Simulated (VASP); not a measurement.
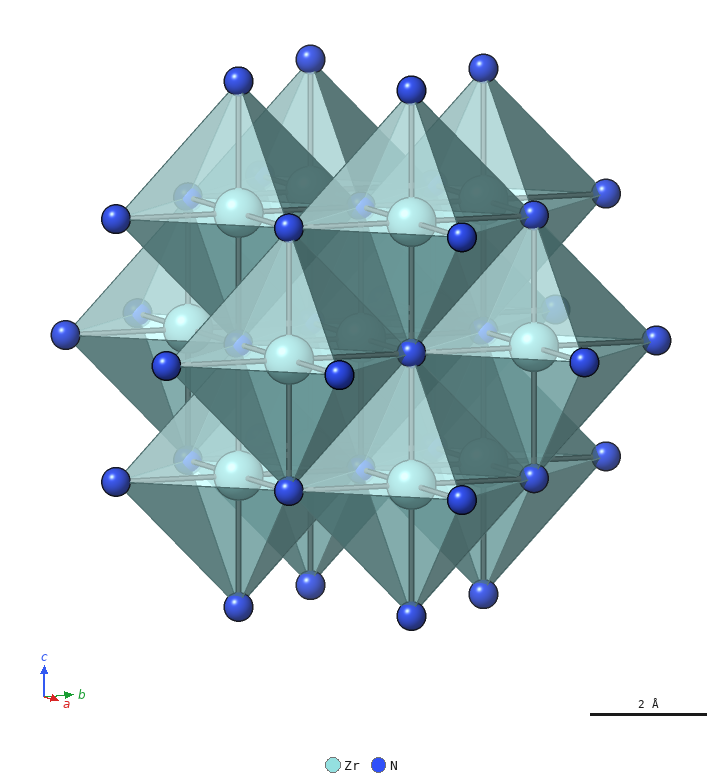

The structure as given in the input (polyhedral view of the cell 4 times as large as that of the calculation, set on its symmetry axes, seen slightly off an axis; polyhedra are completed across the faces of the cell).

## Optical-spectrum calculation, with input and output: ZrN (part 1 of 3)

ZrN (2 atoms in the cell), computed with Kohn-Sham DFT of a periodic cell, r2SCAN, VASP PAW PBE potentials, recommended, no spin polarisation (VASP 6.6.1).

The structure derives from an entry of the Crystallography Open Database.

### INCAR
```
SYSTEM = ZrN
ALGO = Normal ; CSHIFT = 0.1
EDIFF = 1E-7 ; ENCUT = 520
ISIF = 2 ; ISMEAR = 0
LASPH = .TRUE. ; LCHARG = .FALSE.
LMIXTAU = .TRUE. ; LOPTICS = .TRUE.
LREAL = .FALSE. ; LWAVE = .FALSE.
METAGGA = R2SCAN ; NBANDS = 56
NEDOS = 2000 ; NELM = 100
PREC = Accurate ; SIGMA = 0.02
```

### KPOINTS
```
k-points
0
G
  18 18 18
  0 0 0
```

### POSCAR
```
ZrN                                     
1.0
    0.0000000000      2.2936431104      2.2936431104
    2.2936431104      0.0000000000      2.2936431104
    2.2936431104      2.2936431104      0.0000000000
  Zr              N             
     1     1
Direct
     0.5000000000000000    0.5000000000000000    0.5000000000000000
     0.0000000000000000    0.0000000000000000    0.0000000000000000
```

Run on 1 thread of AMD EPYC (Zen 4), 64 GiB of memory available, shared host.

Command:
```bash
cat potpaw_PBE.64/Zr_sv/POTCAR potpaw_PBE.64/N/POTCAR > POTCAR
mpirun -np 1 vasp_std > vasp.out
```

### OSZICAR
```
N       E                     dE             d eps       ncg     rms          rms(c)
DAV:   1     0.152679278879E+03    0.15268E+03   -0.55378E+03 21840   0.307E+02
DAV:   2    -0.383213504498E+02   -0.19100E+03   -0.17132E+03 25520   0.139E+02
DAV:   3    -0.464797788335E+02   -0.81584E+01   -0.78460E+01 30880   0.280E+01
DAV:   4    -0.466546259400E+02   -0.17485E+00   -0.17468E+00 24888   0.311E+00
DAV:   5    -0.466552314295E+02   -0.60549E-03   -0.60548E-03 25744   0.173E-01    0.231E+01
DAV:   6    -0.350811135812E+02    0.11574E+02   -0.17001E+00 30136   0.786E+00    0.765E+00
DAV:   7    -0.360727198075E+02   -0.99161E+00   -0.24892E-01 23552   0.188E+00    0.415E+00
DAV:   8    -0.350543906422E+02    0.10183E+01   -0.33306E-01 22440   0.226E+00    0.124E+00
DAV:   9    -0.358476109609E+02   -0.79322E+00   -0.12734E-01 22472   0.135E+00    0.834E-01
DAV:  10    -0.358249262757E+02    0.22685E-01   -0.58947E-03 24896   0.321E-01    0.484E-01
DAV:  11    -0.358395002304E+02   -0.14574E-01   -0.44730E-03 22824   0.235E-01    0.122E-01
DAV:  12    -0.358373445928E+02    0.21556E-02   -0.24369E-03 26032   0.181E-01    0.455E-02
DAV:  13    -0.358371767272E+02    0.16787E-03   -0.19350E-04 24080   0.548E-02    0.846E-02
DAV:  14    -0.358368387170E+02    0.33801E-03   -0.23082E-04 24408   0.791E-02    0.972E-02
DAV:  15    -0.358375505762E+02   -0.71186E-03   -0.22458E-04 22504   0.488E-02    0.353E-02
DAV:  16    -0.358375374238E+02    0.13152E-04   -0.11335E-05 27032   0.128E-02    0.124E-02
DAV:  17    -0.358375655323E+02   -0.28108E-04   -0.10505E-05 23184   0.988E-03    0.694E-03
DAV:  18    -0.358375643611E+02    0.11712E-05   -0.29051E-07 26824   0.176E-03    0.517E-03
DAV:  19    -0.358375643607E+02    0.44088E-09   -0.10381E-08 17432   0.284E-04
   1 F= -.35837564E+02 E0= -.35837463E+02  d E =-.202094E-03
 imaginary and real dielectric function
```

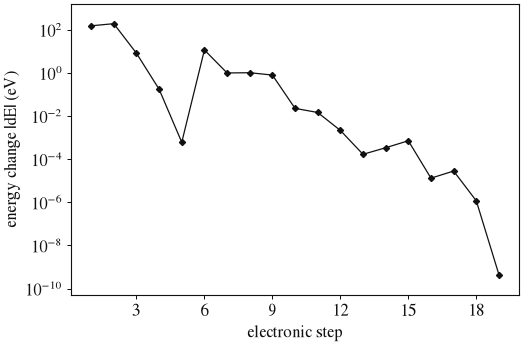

Convergence of the self-consistent field: energy change |dE| against the electronic step. It takes 19 electronic steps. The density is held fixed in the first few steps, and dE rises again when its update begins.

### Parts of OUTCAR
```
SYSTEM = ZrN
   EDIFF = 1E-7
   ENCUT = 520
   ISIF = 2
   ISMEAR = 0
   LASPH = .TRUE.
   LREAL = .FALSE.
   METAGGA = R2SCAN
   NELM = 100
   PREC = Accurate

 ion  position               nearest neighbor table
   1  0.500  0.500  0.500-   2 2.29   2 2.29   2 2.29   2 2.29   2 2.29   2 2.29
   2  0.000  0.000  0.000-   1 2.29   1 2.29   1 2.29   1 2.29   1 2.29   1 2.29

  LATTYP: Found a face centered cubic cell.
 ALAT       =     4.5872862208

  Lattice vectors:

 A1 = (   0.0000000000,   2.2936431104,   2.2936431104)
 A2 = (   2.2936431104,   0.0000000000,   2.2936431104)
 A3 = (   2.2936431104,   2.2936431104,   0.0000000000)

Analysis of symmetry for initial positions (statically):
=====================================================================
 Subroutine PRICEL returns:
 Original cell was already a primitive cell.

 Routine SETGRP: Setting up the symmetry group for a
 face centered cubic supercell.

 Subroutine GETGRP returns: Found 48 space group operations
 (whereof 48 operations were pure point group operations)
 out of a pool of 48 trial point group operations.

The static configuration has the point symmetry O_h .

Analysis of symmetry for dynamics (positions and initial velocities):
=====================================================================
 Subroutine PRICEL returns:
 Original cell was already a primitive cell.

 Routine SETGRP: Setting up the symmetry group for a
 face centered cubic supercell.

 Subroutine GETGRP returns: Found 48 space group operations
 (whereof 48 operations were pure point group operations)
 out of a pool of 48 trial point group operations.

The dynamic configuration has the point symmetry O_h .

 Subroutine INISYM returns: Found 48 space group operations
 (whereof 48 operations are pure point group operations),
 and found     1 'primitive' translations

----------------------------------------------------------------------------------------

                                     Primitive cell

  volume of cell :      24.1328

  direct lattice vectors                    reciprocal lattice vectors
     0.000000000  2.293643110  2.293643110    -0.217993810  0.217993810  0.217993810
     2.293643110  0.000000000  2.293643110     0.217993810 -0.217993810  0.217993810
     2.293643110  2.293643110  0.000000000     0.217993810  0.217993810 -0.217993810

  length of vectors
     3.243701194  3.243701194  3.243701194     0.377576354  0.377576354  0.377576354

  position of ions in fractional coordinates (direct lattice)
     0.500000000  0.500000000  0.500000000
     0.000000000  0.000000000  0.000000000

  ion indices of the primitive-cell ions
   primitive index   ion index
                 1           1
                 2           2

----------------------------------------------------------------------------------------

 KPOINTS: k-points

Automatic generation of k-mesh.
 Grid dimensions read from file:
 generate k-points for:   18   18   18

 Generating k-lattice:

  Cartesian coordinates                     Fractional coordinates (reciprocal lattice)
    -0.012110767  0.012110767  0.012110767     0.055555556  0.000000000  0.000000000
     0.012110767 -0.012110767  0.012110767     0.000000000  0.055555556  0.000000000
     0.012110767  0.012110767 -0.012110767     0.000000000  0.000000000  0.055555556

  Length of vectors
     0.020976464  0.020976464  0.020976464

  Shift w.r.t. Gamma in fractional coordinates (k-lattice)
     0.000000000  0.000000000  0.000000000

 Subroutine IBZKPT returns following result:
 ===========================================

 Found    195 irreducible k-points:

 Following reciprocal coordinates:
            Coordinates               Weight
  0.000000  0.000000  0.000000      1.000000
  0.055556  0.000000  0.000000      8.000000
  0.111111  0.000000  0.000000      8.000000
  0.166667  0.000000  0.000000      8.000000
  0.222222  0.000000  0.000000      8.000000
  0.277778  0.000000  0.000000      8.000000
  0.333333  0.000000  0.000000      8.000000
  0.388889  0.000000  0.000000      8.000000
  0.444444  0.000000  0.000000      8.000000
  0.500000  0.000000  0.000000      4.000000
  0.055556  0.055556  0.000000      6.000000
  0.111111  0.055556  0.000000     24.000000
  0.166667  0.055556  0.000000     24.000000
  0.222222  0.055556  0.000000     24.000000
  0.277778  0.055556  0.000000     24.000000
  0.333333  0.055556  0.000000     24.000000
  0.388889  0.055556  0.000000     24.000000
  0.444444  0.055556  0.000000     24.000000
  0.500000  0.055556  0.000000     24.000000
 -0.444444  0.055556  0.000000     24.000000
 -0.388889  0.055556  0.000000     24.000000
 -0.333333  0.055556  0.000000     24.000000
 -0.277778  0.055556  0.000000     24.000000
 -0.222222  0.055556  0.000000     24.000000
 [... further k-points ...]
   k-points           NKPTS =    195   k-points in BZ     NKDIM =    195   number of bands    NBANDS=     56
   number of dos      NEDOS =   2000   number of ions     NIONS =      2
   total plane-waves  NPLWV =  13824
   dimension x,y,z NGX =    24 NGY =   24 NGZ =   24
   dimension x,y,z NGXF=    48 NGYF=   48 NGZF=   48
   ions per type =               1   1
   NGX,Y,Z   is equivalent  to a cutoff of  12.30, 12.30, 12.30 a.u.
   NGXF,Y,Z  is equivalent  to a cutoff of  24.60, 24.60, 24.60 a.u.
 SYSTEM =  ZrN
   PREC   = accura    normal or accurate (medium, high low for compatibility)
   ISTART =      0    job   : 0-new  1-cont  2-samecut
   ICHARG =      2    charge: 1-file 2-atom 10-const
   ISPIN  =      1    spin polarized calculation?
   LNONCOLLINEAR =      F non collinear calculations
   LSORBIT =      F    spin-orbit coupling
   LASPH  =      T    aspherical Exc in radial PAW
   ENCUT  =  520.0 eV  38.22 Ry    6.18 a.u.   6.03  6.03  6.03*2*pi/ulx,y,z
   NELM   =    100;   NELMIN=  2; NELMDL= -5     # of ELM steps
   EDIFF  = 0.1E-06   stopping-criterion for ELM
   LREAL  =      F    real-space projection
   EDIFFG = 0.1E-05   stopping-criterion for IOM
   NSW    =      0    number of steps for IOM
   IBRION =     -1    ionic relax: 0-MD 1-quasi-New 2-CG
   NFREE  =      0    steps in history (QN), initial steepest desc. (CG)
   ISIF   =      2    stress and relaxation
   ISYM   =      2    0-nonsym 1-usesym 2-fastsym
   POTIM  = 0.5000    time-step for ionic-motion
   TEBEG  =    0.0;   TEEND  =   0.0 temperature during run
   PSTRESS=    0.0 pullay stress
   NELECT =      17.0000    total number of electrons
   NUPDOWN=      -1.0000    fix difference up-down
   EMIN   =  10.00;   EMAX   =-10.00  energy-range for DOS
   EFERMI =   0.00;   METHOD = LEGACY
   ISMEAR =     0;   SIGMA  =   0.02  broadening in eV -4-tet -1-fermi 0-gaus
   EFERMI_NEDOS =   21; number of points for ismear=-14 and -15
   IALGO  =     38    algorithm
   IMIX   =      4    mixing-type and parameters
     AMIX     =   0.40;   BMIX     =  1.00
     AMIX_MAG =   1.60;   BMIX_MAG =  1.00
  volume/ion in A,a.u.               =      12.07        81.43
  Fermi-wavevector in a.u.,A,eV,Ry     =   1.456650  2.752670 28.869250  2.121830
  Thomas-Fermi vector in A             =   2.573544
   LORBIT       =      0    0 simple, 1 ext, 2 COOP (PROOUT), +10 PAW based schemes
   METAGGA = R2SCAN    functional components
   LHFCALC =     F    Hartree Fock is set to
   AEXX    =    0.0000 exact exchange contribution
   IVDW    =     0    specifies the selected vdW correction
   LEPSILON=     F    determine dielectric tensor
   LRPA    =     F    only Hartree local field effects (RPA)
 non-spin polarized calculation
 Gauss-broadening in eV      SIGMA  =   0.02
  energy-cutoff  :      520.00
  volume of cell :       24.13
 maximum number of plane-waves:       663
   NGX = 13   NGY = 13   NGZ = 13

 number of electron      16.9999998 magnetization

 Free energy of the ion-electron system (eV)
  ---------------------------------------------------
  ext. energy  EPLUGINS =         0.00000000
  ---------------------------------------------------
  free energy    TOTEN  =       -35.83756436 eV

  energy without entropy =      -35.83736227  energy(sigma->0) =      -35.83746331

 E-fermi :  12.1257     XC(G=0): -13.2950     alpha+bet :-18.9768

 val. band max:       12.1120542358   @ k =  -0.1667   0.1667   0.0556
 cond. band min:      12.1280669424   @ k =   0.1111   0.0000   0.0000
 fundamental gap:      0.0160127065
 Fermi energy:        12.1256872425

 k-point     1 :       0.0000    0.0000    0.0000
  band No.  band energies     occupation
      1     -39.3180      2.00000
      2     -16.2376      2.00000
      3     -16.2376      2.00000
      4     -16.2376      2.00000
      5      -5.2701      2.00000
      6       9.1347      2.00000
      7       9.1347      2.00000
      8       9.1347      2.00000
      9      11.7717      2.00000
     10      11.7717      2.00000
     11      11.7717      2.00000
     12      13.8177      0.00000
     13      13.8177      0.00000
     14      15.3739      0.00000
     15      21.8155      0.00000
     16      35.1833      0.00000
     17      35.1833      0.00000
     18      35.1833      0.00000
     19      38.0848      0.00000
     20      38.0848      0.00000

 k-point     2 :       0.0556    0.0000    0.0000
  band No.  band energies     occupation
      1     -39.3136      2.00000
      2     -16.2781      2.00000
      3     -16.2403      2.00000
      4     -16.2403      2.00000
      5      -5.2058      2.00000
      6       8.8653      2.00000
      7       8.9493      2.00000
      8       8.9493      2.00000
      9      11.8672      2.00000
     10      11.8691      2.00000
     11      11.8691      2.00000
     12      14.0545      0.00000
     13      14.0545      0.00000
     14      15.5647      0.00000
     15      22.0306      0.00000
     16      34.4342      0.00000
     17      34.8032      0.00000
     18      34.8032      0.00000
     19      38.2083      0.00000
     20      38.2083      0.00000

 k-point     3 :       0.1111    0.0000    0.0000
  band No.  band energies     occupation
      1     -39.3011      2.00000
      2     -16.3928      2.00000
      3     -16.2483      2.00000
      4     -16.2483      2.00000
      5      -5.0213      2.00000
      6       8.2115      2.00000
      7       8.5013      2.00000
      8       8.5013      2.00000
      9      12.0707      1.99990
     10      12.1281      0.86637
     11      12.1281      0.86633
     12      14.6826      0.00000
     13      14.6826      0.00000
     14      16.0781      0.00000
     15      22.6332      0.00000
     16      33.0167      0.00000
     17      33.7771      0.00000
     18      33.7771      0.00000
     19      38.4900      0.00000
     20      38.4900      0.00000

 k-point     4 :       0.1667    0.0000    0.0000
  band No.  band energies     occupation
      1     -39.2819      2.00000
      2     -16.5634      2.00000
      3     -16.2605      2.00000
      4     -16.2605      2.00000
      5      -4.7391      2.00000
      6       7.3985      2.00000
      7       7.9590      2.00000
      8       7.9590      2.00000
      9      12.3194      0.00000
     10      12.5124      0.00000
     11      12.5124      0.00000
     12      15.5484      0.00000
     13      15.5484      0.00000
     14      16.7769      0.00000
     15      23.4926      0.00000
     16      31.6226      0.00000
     17      32.3354      0.00000
     18      32.3354      0.00000
     19      38.6884      0.00000
     20      38.6884      0.00000

 k-point     5 :       0.2222    0.0000    0.0000
  band No.  band energies     occupation
      1     -39.2583      2.00000
      2     -16.7649      2.00000
      3     -16.2754      2.00000
      4     -16.2754      2.00000
      5      -4.3916      2.00000
      6       6.5604      2.00000
      7       7.4251      2.00000
      8       7.4251      2.00000
      9      12.6374      0.00000
     10      13.0033      0.00000
     11      13.0033      0.00000
     12      16.5287      0.00000
     13      16.5287      0.00000
     14      17.5009      0.00000
     15      24.3644      0.00000
     16      30.6474      0.00000
     17      30.7073      0.00000
     18      30.7073      0.00000
     19      38.1308      0.00000
     20      38.1308      0.00000

 [... the levels of 18 k-points are left out ...]

 k-point    24 :      -0.2222    0.0556    0.0000
  band No.  band energies     occupation
      1     -39.2469      2.00000
      2     -16.8366      2.00000
      3     -16.3204      2.00000
      4     -16.2653      2.00000
      5      -4.2481      2.00000
      6       6.1967      2.00000
      7       7.0764      2.00000
      8       7.4917      2.00000
      9      12.6322      0.00000
     10      12.9362      0.00000
     11      13.7502      0.00000
     12      16.1456      0.00000
     13      17.4245      0.00000
     14      17.9857      0.00000
     15      24.7059      0.00000
     16      29.0069      0.00000
     17      30.8272      0.00000
     18      31.0231      0.00000
     19      36.5641      0.00000
     20      37.8086      0.00000

 [... further k-points ...]

 [bands above 20 left out]

------------------------ aborting loop because EDIFF is reached ----------------------------------------

  FORCE on cell =-STRESS in cart. coord.  units (eV):
  Direction    XX          YY          ZZ          XY          YZ          ZX
  --------------------------------------------------------------------------------------
  -------------------------------------------------------------------------------------
  Total        0.0121011      0.0121011      0.0121011      0.0000000      0.0000000      0.0000000
  in kB        0.8033913      0.8033913      0.8033913      0.0000000      0.0000000      0.0000000
  external PRESSURE =       0.8033913 kB  Pullay stress =       0.0000000 kB

 VOLUME and BASIS-vectors are now :
```

Run time: the VASP run behind this (2 atoms in its input) took 15 min (wall time) on one MPI rank of AMD EPYC 9R14 (Zen 4). The machine was shared with other jobs, which can slow a run.
